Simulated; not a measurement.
Geometry relaxation, with input and output: CrMo₆Si₁₆ (part 3 of 3)

Continued. System: CrMo₆Si₁₆ (defect cell, 23 atoms in the cell). Method: DFT PBE, scalar-relativistic, plane waves, PAW, spin-polarised; cutoff 420 eV, 4×4×3 k-mesh, Gaussian smearing of 0.1 eV, collinear spins. The structure derives from an entry of the Crystallography Open Database. It belongs to a series of runs on one base structure; here: Cr on a Mo site beside a Mo vacancy, charge +0, atoms relaxed.

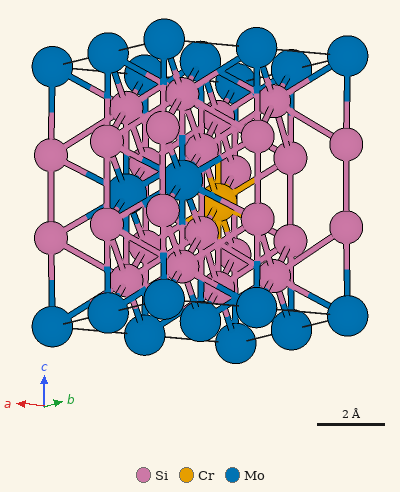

*The geometry at step 3 of the log (ball-and-stick view of the cell of the calculation, seen at an oblique angle).*

## File populations.tsv, continued
```
19	Mo	2_4D	-	2.828069	2.828069
20	Mo	0_4S	-	0.969439	0.969439
20	Mo	0_5S	-	0.224637	0.224637
20	Mo	1_4P	-	2.992030	2.992030
20	Mo	2_4D	-	2.859577	2.859577
21	Mo	0_4S	-	0.969548	0.969548
21	Mo	0_5S	-	0.223886	0.223886
21	Mo	1_4P	-	2.991860	2.991860
21	Mo	2_4D	-	2.828069	2.828069
22	Mo	0_4S	-	0.969548	0.969548
22	Mo	0_5S	-	0.223886	0.223886
22	Mo	1_4P	-	2.991860	2.991860
22	Mo	2_4D	-	2.828069	2.828069
```

## Trajectory as extended XYZ (Å, eV, eV/Å), 5 frames, from step=1 to step=5
```
23
Lattice="0.0000 6.4337 0.0000 -6.4337 0.0000 0.0000 0.0000 0.0000 7.8730" Properties=species:S:1:pos:R:3:forces:R:3 step=1 energy=-43293.83643
Si   -3.2168    0.0000    2.6382    0.1039   0.4974   0.5894
Si   -6.4337    0.0000    2.6382   -0.1039   0.4974   0.5894
Si   -4.8253    1.6084    6.5748    0.0000   0.0000   0.0991
Si   -3.2168    3.2168    2.6382    0.1039  -0.4974   0.5894
Si   -1.6084    1.6084    6.5748    0.0000   0.0000  -0.7618
Si    0.0000    3.2168    2.6382   -0.1039  -0.4974   0.5894
Si   -4.8253    4.8253    6.5748    0.0000   0.0000  -0.2957
Si   -1.6084    4.8253    6.5748    0.0000   0.0000  -0.1292
Si   -3.2168    0.0000    5.2348    0.1039   0.4974  -0.5894
Si   -6.4337    0.0000    5.2348   -0.1039   0.4974  -0.5894
Si   -4.8253    1.6084    1.2983    0.0000   0.0000  -0.0991
Si   -3.2168    3.2168    5.2348    0.1039  -0.4974  -0.5894
Si   -1.6084    1.6084    1.2983    0.0000   0.0000   0.7618
Si    0.0000    3.2168    5.2348   -0.1039  -0.4974  -0.5894
Si   -4.8253    4.8253    1.2983    0.0000   0.0000   0.2957
Si   -1.6084    4.8253    1.2983    0.0000   0.0000   0.1292
Cr   -1.6084    1.6084    3.9365    0.0000   0.0000   0.0000
Mo   -3.2168    3.2168    0.0000   -0.1514  -0.1540   0.0000
Mo   -1.6084    4.8253    3.9365    0.0000   0.0000   0.0000
Mo    0.0000    3.2168    0.0000    0.1514  -0.1540   0.0000
Mo   -4.8253    4.8253    3.9365    0.0000   0.0000   0.0000
Mo   -3.2168    0.0000    0.0000   -0.1514   0.1540   0.0000
Mo    0.0000    0.0000    0.0000    0.1514   0.1540   0.0000
23
Lattice="0.0000 6.4337 0.0000 -6.4337 0.0000 0.0000 0.0000 0.0000 7.8730" Properties=species:S:1:pos:R:3:forces:R:3 step=2 energy=-43294.09736
Si   -3.2193    0.0541    2.6796    0.0216   0.0065   0.0266
Si   -6.4312    0.0541    2.6796   -0.0216   0.0065   0.0266
Si   -4.8253    1.6084    6.5781    0.0000   0.0000   0.0656
Si   -3.2193    3.1627    2.6796    0.0216  -0.0065   0.0266
Si   -1.6084    1.6084    6.5337    0.0000   0.0000  -0.0406
Si    0.0025    3.1627    2.6796   -0.0216  -0.0065   0.0266
Si   -4.8253    4.8253    6.5421    0.0000   0.0000   0.0376
Si   -1.6084    4.8253    6.5529    0.0000   0.0000   0.0323
Si   -3.2193    0.0541    5.1934    0.0216   0.0065  -0.0266
Si   -6.4312    0.0541    5.1934   -0.0216   0.0065  -0.0266
Si   -4.8253    1.6084    1.2950    0.0000   0.0000  -0.0656
Si   -3.2193    3.1627    5.1934    0.0216  -0.0065  -0.0266
Si   -1.6084    1.6084    1.3393    0.0000   0.0000   0.0406
Si    0.0025    3.1627    5.1934   -0.0216  -0.0065  -0.0266
Si   -4.8253    4.8253    1.3309    0.0000   0.0000  -0.0376
Si   -1.6084    4.8253    1.3202    0.0000   0.0000  -0.0323
Cr   -1.6084    1.6084    3.9365    0.0000   0.0000   0.0000
Mo   -3.2241    3.2046    0.0000    0.1263   0.0243   0.0000
Mo   -1.6084    4.8253    3.9365    0.0000   0.0000   0.0000
Mo    0.0072    3.2046    0.0000   -0.1263   0.0243   0.0000
Mo   -4.8253    4.8253    3.9365    0.0000   0.0000   0.0000
Mo   -3.2241    0.0123    0.0000    0.1263  -0.0243   0.0000
Mo    0.0072    0.0123    0.0000   -0.1263  -0.0243   0.0000
23
Lattice="0.0000 6.4337 0.0000 -6.4337 0.0000 0.0000 0.0000 0.0000 7.8730" Properties=species:S:1:pos:R:3:forces:R:3 step=3 energy=-43294.09907
Si   -3.2185    0.0554    2.6813    0.0092  -0.0061  -0.0035
Si   -6.4321    0.0554    2.6813   -0.0092  -0.0061  -0.0035
Si   -4.8253    1.6084    6.5859    0.0000   0.0000   0.0261
Si   -3.2185    3.1614    2.6813    0.0092   0.0061  -0.0035
Si   -1.6084    1.6084    6.5281    0.0000   0.0000  -0.0066
Si    0.0016    3.1614    2.6813   -0.0092   0.0061  -0.0035
Si   -4.8253    4.8253    6.5461    0.0000   0.0000   0.0103
Si   -1.6084    4.8253    6.5511    0.0000   0.0000   0.0031
Si   -3.2185    0.0554    5.1917    0.0092  -0.0061   0.0035
Si   -6.4321    0.0554    5.1917   -0.0092  -0.0061   0.0035
Si   -4.8253    1.6084    1.2871    0.0000   0.0000  -0.0261
Si   -3.2185    3.1614    5.1917    0.0092   0.0061   0.0035
Si   -1.6084    1.6084    1.3449    0.0000   0.0000   0.0066
Si    0.0016    3.1614    5.1917   -0.0092   0.0061   0.0035
Si   -4.8253    4.8253    1.3269    0.0000   0.0000  -0.0103
Si   -1.6084    4.8253    1.3219    0.0000   0.0000  -0.0031
Cr   -1.6084    1.6084    3.9365    0.0000   0.0000   0.0000
Mo   -3.2118    3.2059    0.0000   -0.1137  -0.0152   0.0000
Mo   -1.6084    4.8253    3.9365    0.0000   0.0000   0.0000
Mo   -0.0050    3.2059    0.0000    0.1137  -0.0152   0.0000
Mo   -4.8253    4.8253    3.9365    0.0000   0.0000   0.0000
Mo   -3.2118    0.0109    0.0000   -0.1137   0.0152   0.0000
Mo   -0.0050    0.0109    0.0000    0.1137   0.0152   0.0000
23
Lattice="0.0000 6.4337 0.0000 -6.4337 0.0000 0.0000 0.0000 0.0000 7.8730" Properties=species:S:1:pos:R:3:forces:R:3 step=4 energy=-43294.10032
Si   -3.2173    0.0545    2.6808   -0.0054  -0.0008   0.0023
Si   -6.4332    0.0545    2.6808    0.0054  -0.0008   0.0023
Si   -4.8253    1.6084    6.5856    0.0000   0.0000   0.0042
Si   -3.2173    3.1624    2.6808   -0.0054   0.0008   0.0023
Si   -1.6084    1.6084    6.5290    0.0000   0.0000  -0.0013
Si    0.0005    3.1624    2.6808    0.0054   0.0008   0.0023
Si   -4.8253    4.8253    6.5457    0.0000   0.0000   0.0001
Si   -1.6084    4.8253    6.5533    0.0000   0.0000   0.0014
Si   -3.2173    0.0545    5.1922   -0.0054  -0.0008  -0.0023
Si   -6.4332    0.0545    5.1922    0.0054  -0.0008  -0.0023
Si   -4.8253    1.6084    1.2874    0.0000   0.0000  -0.0042
Si   -3.2173    3.1624    5.1922   -0.0054   0.0008  -0.0023
Si   -1.6084    1.6084    1.3440    0.0000   0.0000   0.0013
Si    0.0005    3.1624    5.1922    0.0054   0.0008  -0.0023
Si   -4.8253    4.8253    1.3273    0.0000   0.0000  -0.0001
Si   -1.6084    4.8253    1.3197    0.0000   0.0000  -0.0014
Cr   -1.6084    1.6084    3.9365    0.0000   0.0000   0.0000
Mo   -3.2171    3.2054    0.0000   -0.0008   0.0011   0.0000
Mo   -1.6084    4.8253    3.9365    0.0000   0.0000   0.0000
Mo    0.0002    3.2054    0.0000    0.0008   0.0011   0.0000
Mo   -4.8253    4.8253    3.9365    0.0000   0.0000   0.0000
Mo   -3.2171    0.0114    0.0000   -0.0008  -0.0011   0.0000
Mo    0.0002    0.0114    0.0000    0.0008  -0.0011   0.0000
23
Lattice="0.0000 6.4337 0.0000 -6.4337 0.0000 0.0000 0.0000 0.0000 7.8730" Properties=species:S:1:pos:R:3:forces:R:3 step=5 energy=-43294.10032
Si   -3.2173    0.0545    2.6808   -0.0055  -0.0008   0.0023
Si   -6.4332    0.0545    2.6808    0.0055  -0.0008   0.0023
Si   -4.8253    1.6084    6.5856    0.0000   0.0000   0.0042
Si   -3.2173    3.1624    2.6808   -0.0055   0.0008   0.0023
Si   -1.6084    1.6084    6.5290    0.0000   0.0000  -0.0012
Si    0.0005    3.1624    2.6808    0.0055   0.0008   0.0023
Si   -4.8253    4.8253    6.5457    0.0000   0.0000   0.0001
Si   -1.6084    4.8253    6.5533    0.0000   0.0000   0.0014
Si   -3.2173    0.0545    5.1922   -0.0055  -0.0008  -0.0023
Si   -6.4332    0.0545    5.1922    0.0055  -0.0008  -0.0023
Si   -4.8253    1.6084    1.2874    0.0000   0.0000  -0.0042
Si   -3.2173    3.1624    5.1922   -0.0055   0.0008  -0.0023
Si   -1.6084    1.6084    1.3440    0.0000   0.0000   0.0012
Si    0.0005    3.1624    5.1922    0.0055   0.0008  -0.0023
Si   -4.8253    4.8253    1.3273    0.0000   0.0000  -0.0001
Si   -1.6084    4.8253    1.3197    0.0000   0.0000  -0.0014
Cr   -1.6084    1.6084    3.9365    0.0000   0.0000   0.0000
Mo   -3.2171    3.2054    0.0000   -0.0009   0.0011   0.0000
Mo   -1.6084    4.8253    3.9365    0.0000   0.0000   0.0000
Mo    0.0002    3.2054    0.0000    0.0009   0.0011   0.0000
Mo   -4.8253    4.8253    3.9365    0.0000   0.0000   0.0000
Mo   -3.2171    0.0114    0.0000   -0.0009  -0.0011   0.0000
Mo    0.0002    0.0114    0.0000    0.0009  -0.0011   0.0000
```

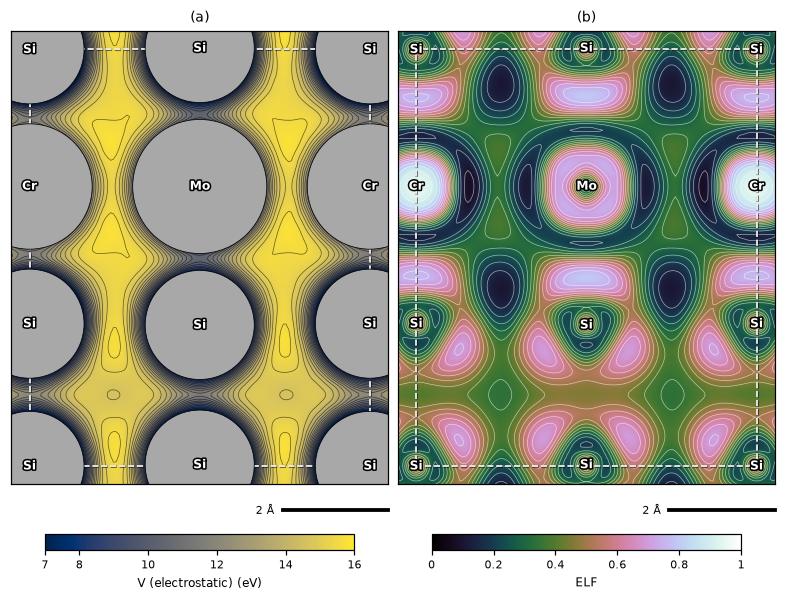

*(a) electrostatic potential (local pseudopotential plus Hartree) felt by an electron; (b) electron localisation function on the (010) plane of the calculation cell. Grey discs, where drawn, cover atomic cores.*

Atoms in the plane: Si, Cr and Mo. Cr–Si (2.59 Å): the ELF is about 0.45 at the midpoint. Si–Mo (2.62 Å): the ELF is about 0.40 at the midpoint. Si–Si (2.64 Å): the ELF is about 0.45 at the midpoint. Si–Si (2.69 Å): the ELF is about 0.40 at the midpoint. The strong features right at Cr and Mo lie inside the PAW spheres (semicore, d or f shells) and say nothing about bonding. Outside the cores the potential energy rises away from the atoms and is highest about 1.7 Å from the nearest atoms; outside the discs it spans about 8 eV, and its zero is arbitrary. In a PAW calculation such maps are meaningful between the atoms, not at the nuclei.

The run was set up as follows.

## Input file
```yaml
crystal:
  lattice:
    - [0.0, 6.4336947582, 0.0]
    - [-6.4336947582, 0.0, 0.0]
    - [0.0, 0.0, 7.8730199709]
  atoms:
    - { symbol: Si, position: [0.0, 0.5, 0.3350991373] }
    - { symbol: Si, position: [0.0, 1.0, 0.3350991373] }
    - { symbol: Si, position: [0.25, 0.75, 0.8350991373] }
    - { symbol: Si, position: [0.5, 0.5, 0.3350991373] }
    - { symbol: Si, position: [0.25, 0.25, 0.8350991373] }
    - { symbol: Si, position: [0.5, 0.0, 0.3350991373] }
    - { symbol: Si, position: [0.75, 0.75, 0.8350991373] }
    - { symbol: Si, position: [0.75, 0.25, 0.8350991373] }
    - { symbol: Si, position: [0.0, 0.5, 0.6649008627] }
    - { symbol: Si, position: [0.0, 1.0, 0.6649008627] }
    - { symbol: Si, position: [0.25, 0.75, 0.1649008627] }
    - { symbol: Si, position: [0.5, 0.5, 0.6649008627] }
    - { symbol: Si, position: [0.25, 0.25, 0.1649008627] }
    - { symbol: Si, position: [0.5, 0.0, 0.6649008627] }
    - { symbol: Si, position: [0.75, 0.75, 0.1649008627] }
    - { symbol: Si, position: [0.75, 0.25, 0.1649008627] }
    - { symbol: Cr, position: [0.25, 0.25, 0.5], spin: 3.0 }
    - { symbol: Mo, position: [0.5, 0.5, 0.0] }
    - { symbol: Mo, position: [0.75, 0.25, 0.5] }
    - { symbol: Mo, position: [0.5, 0.0, 0.0] }
    - { symbol: Mo, position: [0.75, 0.75, 0.5] }
    - { symbol: Mo, position: [0.0, 0.5, 0.0] }
    - { symbol: Mo, position: [0.0, 0.0, 0.0] }
basis:
  ecutwfc: 420
  xc_grid: 2
kpoints:
  mp_grid: { grid: [4, 4, 3], shift: [0.5, 0.5, 0.0] }
hamiltonian:
  xc: pbe
scf:
  occupations: { method: gaussian, width: 0.1 }
output:
  forces: true
  stress: false
  eigenvalues: true
  populations: true
  write_density: true
  write_potential: true
  elf: true
  volumetric_format: npy
magnetization:
  spin_polarized: true
relax:
  adjacent_minimum: "off"
  f_tol: 0.02
  max_steps: 60
```

Command:
```bash
dft run input.yaml --threads 4 --pin off --max-ram 8192MiB --backend cpu --events-out ev --progress --plain --runs-dir out
```

## Key numbers

- outcome: converged
- electrons treated: 162
- free energy: −43294.1003 eV
- Fermi energy: 14.118 eV
- gap on the k-point mesh: none (metallic)
- net moment of the cell: 0.00 μB
- integrated absolute moment: 0.00 μB
- final volume: 325.88 Å³
- largest force (length of the vector) at the end: 0.006 eV/Å
- hardware: 4 threads of Arm Neoverse V1, 24 GiB of memory available, shared host
- wall time: 86 s (CPU time 5.6 min)
- peak memory: 1.4 GiB

## Notes

The program warns: starting moments were lost or changed.
